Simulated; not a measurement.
**A series of single points on TiAu**

System: TiAu (Amm2, 2 atoms in the cell).
Method: DFT PBEsol, scalar-relativistic, plane waves, PAW, no spin polarisation.

The 8 runs differ only in the geometry, by a shift of atoms along one path in a fixed cell. The shift s is measured from run 5: Au2 moves along the Cartesian direction (0.71, 0.71, 0.00). The structure derives from an entry of the Crystallography Open Database.

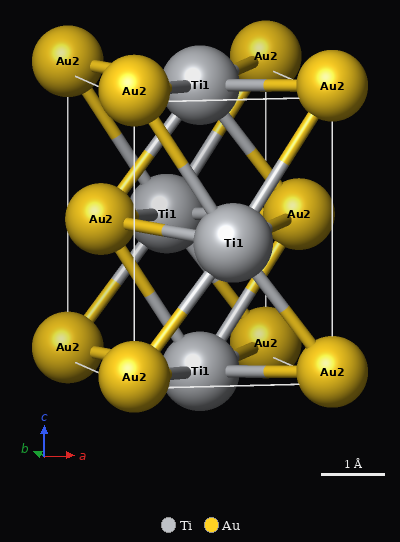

Figure 1. The structure of run 5 (ball-and-stick view of the cell 2 times as large as that of the calculation, set on its symmetry axes, seen slightly off an axis; atoms are numbered from 1 in the order of the input). An atom can appear more than once, as a periodic image.

**Input of run 5**
```yaml
crystal:
  lattice:
    - [3.254, 0.0, 0.0]
    - [0.0, 3.254, 0.0]
    - [0.0, 0.0, 3.254]
  atoms:
    - { symbol: Ti, position: [0.5, 0.5, 0.5] }
    - { symbol: Au, position: [0.0407444749, 0.0407444749, 0.0] }
basis:
  ecutwfc: 420
kpoints:
  mp_grid: { grid: [14, 14, 14] }
hamiltonian:
  xc: pbesol
scf:
  occupations: { method: gaussian, width: 0.15 }
output:
  forces: true
  stress: true
  eigenvalues: true
```

Command:
```bash
dft run input.yaml --threads 1 --pin off --max-ram 2560MiB --backend cpu --events-out ev --progress --plain --runs-dir out
```

Run 7 differs from it as follows:
```diff
-    - { symbol: Au, position: [0.0407444749, 0.0407444749, 0.0] }
+    - { symbol: Au, position: [0.0814889499, 0.0814889499, 0.0] }
```

**Results, with one run withheld**

```tsv
run	shift s of Au2 (Å)	free energy per atom, from the lowest run given (meV)	pressure (GPa)	force along the path (eV/Å)
1	−0.6875	207.87	5.72	2.207
2	−0.4375	39.25	−2.40	0.725
3	−0.1250	0.00	−4.73	−0.152
4	−0.0625	7.28	−4.28	−0.318
5	0.0000	20.09	−3.50	−0.507
6	0.1250	65.81	−0.95	−0.981
7	0.1875	?	?	?
8	0.2500	147.38	3.07	−1.687
```

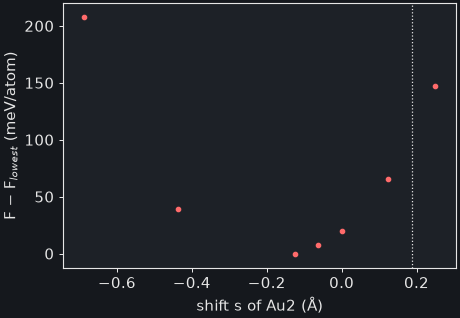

Figure 2. Free energy per atom of the runs given; the dotted line marks run 7.

Fit the runs given and predict run 7.

A cubic polynomial in the coordinate, fitted to the 7 runs given, misses them by at most 5.97 meV per atom. With x = s + 0.1339, it reads F = −5.7011 + 97.805 x + 807.7 x² − 113.94 x³ (meV per atom). At run 7 it gives 105.38 meV per atom, and the run itself gives 101.14. The slope of the fit gives a force −dF/ds of −1.163 eV/Å along the path (summed over the atoms that move), and the printed forces give −1.291 eV/Å. The fit has its minimum at s = −0.1937 Å. The fit misses that run by 4.24 meV per atom.

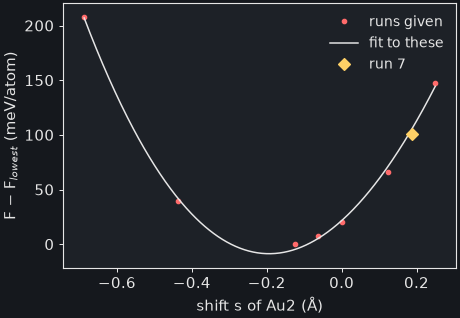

Figure 3. The fit and the withheld run.

**Output, shortened to warnings, some set-up lines, iterations and results (run 7)**
```
Basis set: ecut = 420 eV, 691 PW (Γ), exchange–correlation on 48×48×48 points (8 copies of the dense FFT grid, shifted against one another)
Symmetry: 4 space group operations
k-points: 456 of 2744 (time reversal used)
Initial density: superposition of atomic densities (neutral atoms: chi_scale 0, normalization atom), corrected by the library's trained network
[...]
SCF iter   1: F=—  HF=-15481.472835 eV  |F-HF|=—  |Δ(HF+E_count)|=         —  Δρ=8.29e-3  dr2=1.70e-2  ethr=1.77e-3  ⟨swp⟩=4.6  Hψ=33306  notcnv=0
SCF iter   2: F=—  HF=-15481.469764 eV  |F-HF|=—  |Δ(HF+E_count)|=   3.07e-3  Δρ=4.23e-3  dr2=4.67e-3  ethr=5.49e-5  ⟨swp⟩=1.0  Hψ=12768  notcnv=0
SCF iter   3: F=—  HF=-15481.468626 eV  |F-HF|=—  |Δ(HF+E_count)|=   1.14e-3  Δρ=3.57e-4  dr2=2.92e-5  ethr=1.51e-5  ⟨swp⟩=2.1  Hψ=12985  notcnv=0
SCF iter   4: F=—  HF=-15481.468604 eV  |F-HF|=—  |Δ(HF+E_count)|=   2.20e-5  Δρ=1.58e-4  dr2=1.14e-5  ethr=9.43e-8  ⟨swp⟩=2.2  Hψ=14796  notcnv=0
SCF iter   5: F=—  HF=-15481.468600 eV  |F-HF|=—  |Δ(HF+E_count)|=   4.07e-6  Δρ=3.02e-5  dr2=1.92e-7  ethr=3.67e-8  ⟨swp⟩=2.0  Hψ=12737  notcnv=0
SCF iter   6: F=-15481.468600 eV  HF=-15481.468600 eV  |F-HF|=1.33e-9  |Δ(HF+E_count)|=   3.26e-8  Δρ=5.42e-6  dr2=3.67e-9  ethr=3.23e-10  ⟨swp⟩=5.0  Hψ=36787  notcnv=0
SCF 1 converged in 6 iterations: F = -15481.468600 eV  dr2 = 3.67e-9
SCF converged after 6 iterations
Free energy (F): -15481.468600 eV
Harris-Foulkes:  -15481.468600 eV  (|F-HF|=1.33e-9)
Internal energy: -15481.428667 eV  (E = F + TS)
E sigma→0 (E₀):  -15481.448633 eV
Entropy (-TS):   -0.039933 eV (-19.966 meV/atom)
Fermi energy:    17.187809 eV
--- Per-component energies (eV) ---
  E_band       = -406.028724
  E_kinetic    = 876.659689
  E_local      = -2723.075986  (includes V_loc(G=0)·N_el)
  E_nonlocal   = 83.168912
  E_hartree    = 1143.361603
  E_xc         = -324.667075
  E_vxc        = -397.954426  (∫ρ·V_xc dr)
  E_paw        = -10586.235070  (= ΣΔE_a)
  E_vpaw       = -531.550323  (= ΣTr[D̂ρ^β])
  E_aug_tail   = 0.001522  (compensation charges beyond the density's cutoff)
  E_ewald      = -3951.091125
  E_core_change = 0.448863  (= ΣΔE_core)
  E_smearing   = -0.039933  (= −TS)
  E_closure    = 0.000000  (closes the sum)
  Σ components = -15481.468600   (vs F -15481.468600, Δ=0.00e0)
--- Forces (eV/Å), atoms counted from 1 ---
  atom   1  Ti     0.91266826     0.91266826     0.00000000
  atom   2  Au    -0.91266610    -0.91266610     0.00000000
  max |Σ_I F_I| component: 2.15e-6 eV/Å
--- Stress (GPa, compression-positive) ---
        0.072205       4.212399       0.000000
        4.212399       0.072205       0.000000
        0.000000       0.000000       2.445935
  P = ⅓ Tr σ = 0.8634 GPa (8.634 kbar)
```

Notes: Spin–orbit coupling is left out, which matters for Au.

Run times: 8 timed runs behind this (PBEsol single point; inputs of 2 atoms) took 26 to 28 s of wall time each (median 27 s), on one thread of Arm Neoverse V1. The hosts were shared with other jobs. The program was a development build.
